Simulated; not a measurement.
## Run report: Al₆Ru, band-structure calculation

- system: Al₆Ru (14 atoms in the cell)
- method: DFT PBEsol, scalar-relativistic, plane waves, PAW, no spin polarisation

The structure derives from a Materials Project entry. Figures and captions count atoms from 1; the log counts them from 0 in places.

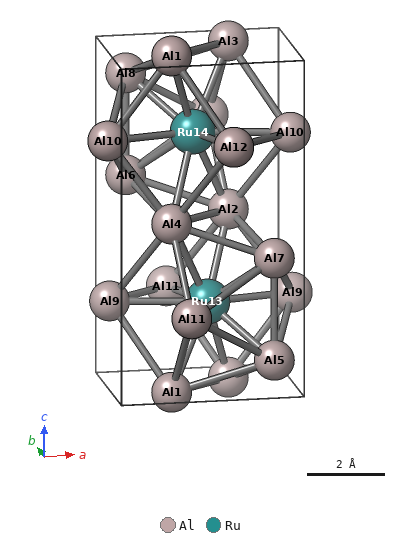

Fig. 1: The input geometry (ball-and-stick view of the cell of the calculation, seen at an oblique angle; atoms are numbered from 1 in the order of the input). An atom can appear more than once, as a periodic image.

**Results in brief**

```csv
quantity,value
outcome,converged
space group (tolerance 0.01 Å),Cmcm (63)
electrons treated,68
free energy,−17931.9937 eV
Fermi energy,10.230 eV
gap on the k-point mesh,none (metallic)
pressure,0.00 GPa
largest force (length of the vector),0.003 eV/Å
hardware,"4 threads of Intel Xeon (Granite Rapids), 32 GiB of memory available, shared host"
wall time,33 s (CPU time 2 min)
peak memory,1.7 GiB
```

**The input**
```yaml
crystal:
  lattice:
    - [3.7266467289, -3.2676271012, 0.0]
    - [3.7266467289, 3.2676271012, 0.0]
    - [0.0, 0.0, 8.9408623229]
  atoms:
    - { symbol: Al, position: [0.3196302109, 0.3196302109, 0.0] }
    - { symbol: Al, position: [0.6803697891, 0.6803697891, 0.5] }
    - { symbol: Al, position: [0.6803697891, 0.6803697891, 0.0] }
    - { symbol: Al, position: [0.3196302109, 0.3196302109, 0.5] }
    - { symbol: Al, position: [0.8570133594, 0.1429866406, 0.0984224312] }
    - { symbol: Al, position: [0.1429866406, 0.8570133594, 0.5984224312] }
    - { symbol: Al, position: [0.8570133594, 0.1429866406, 0.4015775688] }
    - { symbol: Al, position: [0.1429866406, 0.8570133594, 0.9015775688] }
    - { symbol: Al, position: [0.0215527273, 0.6178939395, 0.25] }
    - { symbol: Al, position: [0.9784472727, 0.3821060605, 0.75] }
    - { symbol: Al, position: [0.3821060605, 0.9784472727, 0.25] }
    - { symbol: Al, position: [0.6178939395, 0.0215527273, 0.75] }
    - { symbol: Ru, position: [0.5355762211, 0.4644237789, 0.25] }
    - { symbol: Ru, position: [0.4644237789, 0.5355762211, 0.75] }
basis:
  ecutwfc: 420
kpoints:
  mp_grid: { grid: [8, 8, 4] }
  band_path:
    path:
      - [[0.0, 0.0, 0.0], [0.5, 0.5, 0.0], [0.44220671, 0.55779329, 0.0]]
      - [[-0.44220671, 0.44220671, 0.0], [0.0, 0.0, 0.0], [0.0, 0.0, 0.5], [-0.44220671, 0.44220671, 0.5]]
      - [[0.44220671, 0.55779329, 0.5], [0.5, 0.5, 0.5], [0.5, 0.5, 0.0]]
      - [[0.0, 0.0, 0.0], [0.0, 0.5, 0.0], [0.0, 0.5, 0.5], [0.0, 0.0, 0.5], [0.5, 0.5, 0.5]]
    npoints: 10
hamiltonian:
  xc: pbesol
scf:
  occupations: { method: gaussian, width: 0.1 }
  n_extra_bands: 35
output:
  forces: true
  stress: true
  eigenvalues: true
  populations: true
  dos: { projected: true, de: 0.02, nscf_kmesh: { grid: [12, 12, 6] } }
  bader: false
  write_density: true
  write_potential: true
  elf: true
  volumetric_format: npy
```

Command:
```bash
dft run input.yaml --threads 4 --pin off --max-ram 10240MiB --backend cpu --events-out ev --progress --plain --runs-dir out
```

**The program's output**
```
scf.n_extra_bands = 35 over 34 filled bands (N_el = 68.0): the run solves 69 bands
Engine: dft, x86_64-unknown-linux-gnu
Pseudopotentials: kind: paw
Pseudopotential: Al, paw, valence charge 3, recommended cutoff 420 eV (normal), Al.paw
Pseudopotential: Ru, paw, valence charge 16, recommended cutoff 420 eV (normal), Ru.paw
Functional definition: PBEsol
  exchange = pbesol_x
  correlation = pbesol_c
Crystal: 14 atoms, lattice volume = 217.751 Å³
Basis set: ecut = 420 eV, 4247 PW (Γ), exchange–correlation on 72×72×120 points (8 copies of the dense FFT grid, shifted against one another)
Bands: 69, of which v1, the nominal top of the filled ones, is band 34 counted from 1 (33 counted from 0)
Symmetry: 8 space group operations
Space group: Cmcm (ITA 63), of the structure as read, at distance tolerance 6.0e-5 Å
k-points: 63 of 256
Non-local potential: Al, projectors of the file, l = 0: 2, l = 1: 2, l = 2: 1
Non-local potential: Ru, projectors of the file, l = 0: 3, l = 1: 2, l = 2: 2, l = 3: 1
PAW form: soft (Blöchl's): semilocal exchange-correlation on the pseudo side does not see the compensation charge
PAW frozen core: Al, regenerated for the run's functional, and the local potential with it (the file was generated under x = pbe(κ = 0.804, μ = 0.2195149727645171), c = pbe(β = 0.06672455060314922))
PAW frozen core: Ru, regenerated for the run's functional, and the local potential with it (the file was generated under x = pbe(κ = 0.804, μ = 0.2195149727645171), c = pbe(β = 0.06672455060314922))
PAW one-centre angular grid: Al, 110 points (default); XC on 64 Gauss nodes
PAW one-centre angular grid: Ru, 590 points (default); XC on 64 Gauss nodes
Initial density: superposition of atomic densities (neutral atoms: chi_scale 0, normalization atom), corrected by the library's trained network
Initial wavefunctions: pseudopotential atomic-orbital guess
Functional: x = pbesol(κ = 0.804, μ = 0.12345679012345678), c = pbesol(β = 0.046)
SCF iter   1: F=—  HF=-17932.022550 eV  |F-HF|=—  |Δ(HF+E_count)|=         —  Δρ=7.37e-3  dr2=1.90e-1  ethr=1.77e-3  ⟨swp⟩=5.9  Hψ=21444  notcnv=0  defer=915
preconditioner: auto → Kerker (q_TF=auto, 2.247 Å⁻¹)  [metal: Δε(μ)=0.017 eV  Ē_g=9.618 eV  σ=0.100 eV  W_gap=0.10  n_scr=42 (ndim 8)  ℏωp=18.1 eV  f_vac=0.000  D(μ)=3.97/eV (n_scr^D=18)]
SCF iter   2: F=—  HF=-17932.001037 eV  |F-HF|=—  |Δ(HF+E_count)|=   2.15e-2  Δρ=3.42e-3  dr2=4.74e-2  ethr=2.80e-4  ⟨swp⟩=1.0  Hψ=5040  notcnv=0  defer=1009
SCF iter   3: F=—  HF=-17931.994192 eV  |F-HF|=—  |Δ(HF+E_count)|=   6.85e-3  Δρ=4.67e-4  dr2=1.05e-3  ethr=6.97e-5  ⟨swp⟩=2.1  Hψ=3333  notcnv=0  defer=1009
SCF iter   4: F=—  HF=-17931.993874 eV  |F-HF|=—  |Δ(HF+E_count)|=   3.18e-4  Δρ=9.09e-5  dr2=3.69e-5  ethr=1.54e-6  ⟨swp⟩=2.0  Hψ=4167  notcnv=0  defer=1009
SCF iter   5: F=—  HF=-17931.993657 eV  |F-HF|=—  |Δ(HF+E_count)|=   2.18e-4  Δρ=1.84e-5  dr2=9.31e-7  ethr=5.42e-8  ⟨swp⟩=2.0  Hψ=4664  notcnv=0  defer=1012
SCF iter   6: F=-17931.993657 eV  HF=-17931.993657 eV  |F-HF|=4.61e-8  |Δ(HF+E_count)|=   3.06e-7  Δρ=4.62e-6  dr2=6.29e-8  ethr=1.47e-10  ⟨swp⟩=17.6  Hψ=35792  notcnv=0
SCF 1 converged in 6 iterations: F = -17931.993657 eV  dr2 = 6.29e-8
  greatest PAW one-centre occupation: 0.999 electrons in one spin orbital (limit 2), on the Ru atom at site 13 (counted from 0), in its partial waves of l = 0
NSCF: frozen V_eff on 114 k-points
NSCF: frozen V_eff on 172 k-points
SCF converged after 6 iterations
Free energy (F): -17931.993657 eV
Harris-Foulkes:  -17931.993657 eV  (|F-HF|=4.61e-8)
Internal energy: -17931.973519 eV  (E = F + TS)
E sigma→0 (E₀):  -17931.983588 eV
Entropy (-TS):   -0.020138 eV (-1.438 meV/atom)
Fermi energy:    10.229934 eV
--- Per-component energies (eV) ---
  E_band       = -330.831695
  E_kinetic    = 1318.826211
  E_local      = -5401.407361  (includes V_loc(G=0)·N_el)
  E_nonlocal   = 815.007366
  E_hartree    = 2131.616813
  E_xc         = -857.788447
  E_vxc        = -835.180225  (∫ρ·V_xc dr)
  E_paw        = -12258.076726  (= ΣΔE_a)
  E_vpaw       = -491.293261  (= ΣTr[D̂ρ^β])
  E_aug_tail   = -0.000411  (compensation charges beyond the density's cutoff)
  E_ewald      = -3680.887223
  E_core_change = 0.736260  (= ΣΔE_core)
  E_smearing   = -0.020138  (= −TS)
  E_closure    = 0.000000  (closes the sum)
  Σ components = -17931.993657   (vs F -17931.993657, Δ=0.00e0)
--- Forces (eV/Å), atoms counted from 1 ---
  atom   1  Al    -0.00105637    -0.00000000     0.00000000
  atom   2  Al     0.00105637     0.00000000    -0.00000000
  atom   3  Al     0.00105637     0.00000000    -0.00000000
  atom   4  Al    -0.00105637    -0.00000000     0.00000000
  atom   5  Al     0.00000000     0.00131440     0.00202524
  atom   6  Al    -0.00000000    -0.00131440     0.00202524
  atom   7  Al     0.00000000     0.00131440    -0.00202524
  atom   8  Al    -0.00000000    -0.00131440    -0.00202524
  atom   9  Al    -0.00029103     0.00168599    -0.00000000
  atom  10  Al     0.00029103    -0.00168599     0.00000000
  atom  11  Al     0.00029103     0.00168599     0.00000000
  atom  12  Al    -0.00029103    -0.00168599    -0.00000000
  atom  13  Ru     0.00000000    -0.00264904    -0.00000000
  atom  14  Ru     0.00000000     0.00264904     0.00000000
  max |Σ_I F_I| component: 1.39e-17 eV/Å
--- Stress (GPa, compression-positive) ---
       -0.014909       0.000000      -0.000000
        0.000000       0.005963      -0.000000
       -0.000000      -0.000000      -0.002772
  P = ⅓ Tr σ = -0.0039 GPa (-0.039 kbar)
--- Band table (eV; the first three rows and the last of 63) ---
  k-point 0: bands = ["-62.3270", "-62.3270", "-32.4261", "-32.4260", "-32.4182", "-32.4179", "-32.4016", "-32.3998", "-0.9112", "0.8770", "1.0206", "4.2290", "4.2533", "4.9013", "5.3194", "5.3752", "5.4899", "5.5112", "5.9577", "6.3318", "6.4466", "6.5323", "6.6009", "6.6471", "6.9984", "7.1116", "7.1784", "7.4296", "7.4691", "8.1950", "8.2329", "8.8128", "9.1645", "9.4040", "10.0911", "11.0423", "11.2000", "11.5061", "11.5888", "11.6442", "12.0033", "12.7002", "12.8869", "12.9425", "12.9682", "13.3657", "13.6930", "14.0990", "14.2328", "14.2497", "14.4024", "14.5034", "15.0185", "15.2878", "15.7975", "16.6729", "16.7350", "16.8048", "17.2643", "18.1445", "18.1784", "19.1748", "19.2899", "19.7811", "19.9686", "20.1491", "20.1494", "20.8133", "20.8542"]
  k-point 1: bands = ["-62.3270", "-62.3270", "-32.4261", "-32.4261", "-32.4182", "-32.4180", "-32.4013", "-32.4000", "-0.7921", "0.1456", "1.9459", "4.0593", "4.3129", "4.8209", "5.0570", "5.2355", "5.3501", "5.4344", "5.7149", "5.8763", "6.6027", "6.6271", "6.7672", "6.8653", "7.0454", "7.1489", "7.2638", "7.6042", "7.7101", "8.4623", "8.5754", "8.8642", "9.2067", "9.4644", "10.2251", "11.1570", "11.1950", "11.2120", "11.4447", "11.4934", "11.5343", "11.8476", "11.9944", "12.7992", "13.1254", "13.4049", "13.8302", "14.4206", "14.6052", "14.6589", "14.9312", "14.9618", "15.3089", "15.7056", "15.9682", "16.1468", "16.1673", "16.9493", "18.1239", "18.1520", "18.3224", "18.5282", "18.8256", "18.9835", "19.3725", "19.3938", "19.5185", "21.0620", "21.1894"]
  k-point 2: bands = ["-62.3270", "-62.3270", "-32.4261", "-32.4261", "-32.4181", "-32.4181", "-32.4007", "-32.4007", "-0.4372", "-0.4372", "3.0776", "3.0776", "4.5461", "4.5461", "5.1024", "5.1024", "5.3024", "5.3024", "5.6600", "5.6600", "6.7096", "6.7096", "6.7318", "6.7318", "7.1075", "7.1075", "7.6346", "7.6346", "8.1861", "8.1861", "9.2553", "9.2553", "9.2615", "9.2615", "10.8608", "10.8608", "10.8751", "10.8751", "11.3401", "11.3401", "11.5309", "11.5309", "11.7868", "11.7868", "12.9095", "12.9095", "14.6919", "14.6919", "14.7859", "14.7859", "15.3007", "15.3007", "16.2109", "16.2109", "16.6137", "16.6137", "16.6417", "16.6417", "16.9838", "16.9838", "17.8075", "17.8075", "17.9100", "17.9100", "20.3820", "20.3820", "20.6810", "20.6810", "21.4035"]
  k-point 62: bands = ["-62.3270", "-62.3270", "-32.4267", "-32.4267", "-32.4188", "-32.4188", "-32.4007", "-32.4007", "1.9870", "1.9870", "2.1652", "2.1652", "2.8819", "2.8819", "3.1992", "3.1992", "5.0729", "5.0729", "5.2856", "5.2856", "5.7847", "5.7847", "6.3681", "6.3681", "7.1873", "7.1873", "8.1324", "8.1324", "8.3555", "8.3555", "8.6585", "8.6585", "9.3225", "9.3225", "12.7200", "12.7200", "13.0643", "13.0643", "13.4299", "13.4299", "13.4342", "13.4342", "13.8234", "13.8234", "13.8956", "13.8956", "14.0322", "14.0322", "14.8910", "14.8910", "15.8676", "15.8676", "15.9862", "15.9862", "16.5746", "16.5746", "16.9369", "16.9369", "17.0842", "17.0842", "17.2611", "17.2611", "17.6763", "17.6763", "18.7719", "18.7719", "18.9514", "18.9514", "19.9817"]
--- Löwdin populations: 14 sites ---
  site symbol       q [e]
     0     Al      3.0078
     1     Al      3.0078
     2     Al      3.0078
     3     Al      3.0078
     4     Al      2.9191
     5     Al      2.9191
     6     Al      2.9191
     7     Al      2.9191
     8     Al      2.8586
     9     Al      2.8586
    10     Al      2.8586
    11     Al      2.8586
    12     Ru     16.1416
    13     Ru     16.1416
  spilling = 0.008454 (of n_electrons = 68.000000)
```

**File populations.tsv**
```
# site	symbol	l	j	q
# orbitals = lowdin
# n_electrons = 68.000000
# spilling = 0.008454
0	Al	0_3S	-	0.806312
0	Al	1_3P	-	2.201510
1	Al	0_3S	-	0.806312
1	Al	1_3P	-	2.201510
2	Al	0_3S	-	0.806312
2	Al	1_3P	-	2.201510
3	Al	0_3S	-	0.806312
3	Al	1_3P	-	2.201510
4	Al	0_3S	-	0.823615
4	Al	1_3P	-	2.095439
5	Al	0_3S	-	0.823615
5	Al	1_3P	-	2.095439
6	Al	0_3S	-	0.823615
6	Al	1_3P	-	2.095439
7	Al	0_3S	-	0.823615
7	Al	1_3P	-	2.095439
8	Al	0_3S	-	0.868609
8	Al	1_3P	-	1.989984
9	Al	0_3S	-	0.868609
9	Al	1_3P	-	1.989984
10	Al	0_3S	-	0.868609
10	Al	1_3P	-	1.989984
11	Al	0_3S	-	0.868609
11	Al	1_3P	-	1.989984
12	Ru	0_4S	-	1.904717
12	Ru	0_5S	-	0.493366
12	Ru	1_4P	-	5.982792
12	Ru	2_4D	-	7.760742
13	Ru	0_4S	-	1.904717
13	Ru	0_5S	-	0.493366
13	Ru	1_4P	-	5.982792
13	Ru	2_4D	-	7.760742
```

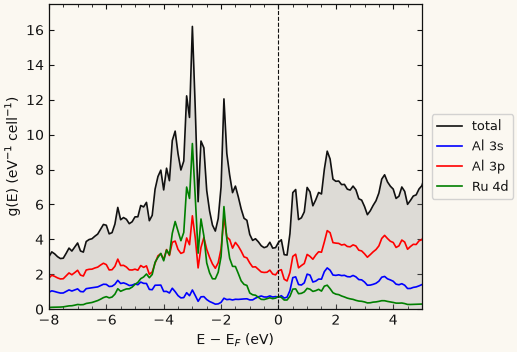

Fig. 2: Density of states (projected on Löwdin-orthogonalised atomic shells), with energies from the Fermi level. There are states at the Fermi level: a metal at this level of theory.

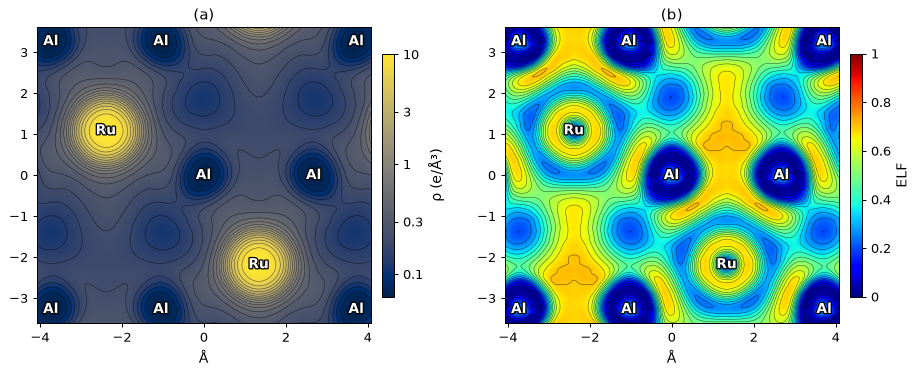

Fig. 3: (a) valence electron density; (b) electron localisation function on the (001) plane of the conventional cell. Al–Ru (2.56 Å): the density is about 0.4 e/Å³ at the midpoint; the ELF is about 0.45 at the midpoint; no shared electron pair. Al–Ru (2.62 Å): ρ is about 0.37 e/Å³ halfway; the ELF is about 0.45 at the midpoint (no localised pair between them). Al–Al (2.69 Å): ρ is about 0.24 e/Å³ halfway; the ELF peaks at about 0.70 between the atoms. Away from the nuclei the density in this plane falls to 0.11 e/Å³ at its lowest. The strong features right at Ru lie inside the PAW spheres (semicore, d or f shells) and say nothing about bonding. In a PAW calculation such maps are meaningful between the atoms, not at the nuclei.
